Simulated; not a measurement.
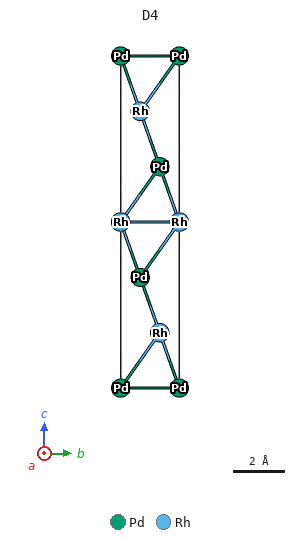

Solid PdRh (set up in R-3m), relaxed (cell and atoms) with several dispersion corrections. The picture shows the result with D4. Style: ball-and-stick. Shown: the conventional cell (3 times the calculation's cell), along the a axis. Lengths and directions refer to the drawn axes.

Computed with an electronic-structure code: PBEsol, built-in PAW. Set-up: plane-wave cutoff 420 eV; k-point mesh 11 × 11 × 11; occupations fermi-dirac; smearing width 0.05 eV; no spin polarisation; cell and atoms relaxed; force threshold 0.01 eV/Å.

```tsv
dispersion correction	volume (Å³/atom)	a (Å)	c (Å)
D4	13.795	2.691	13.199
none	?	?	?
D3(BJ)	13.624	2.680	13.145
D3(BJ)-ATM	13.729	2.686	13.180
```

> One row is withheld. What does the calculation give there?

With none the volume is the largest of the series, above D4 (13.795). The calculation gives 14.020 Å³/atom (a = 2.705 Å, c = 13.276 Å). In order of volume: D3(BJ) < D3(BJ)-ATM < D4 < none; the spread is 2.9 %.

Cost: 4 timed runs behind this (inputs of 2 atoms) took 26 to 33 s of wall time each, on 2 threads of Intel Xeon at 2.5 GHz (Skylake/Cascade Lake). The hosts were shared with other jobs. The program was a development build.
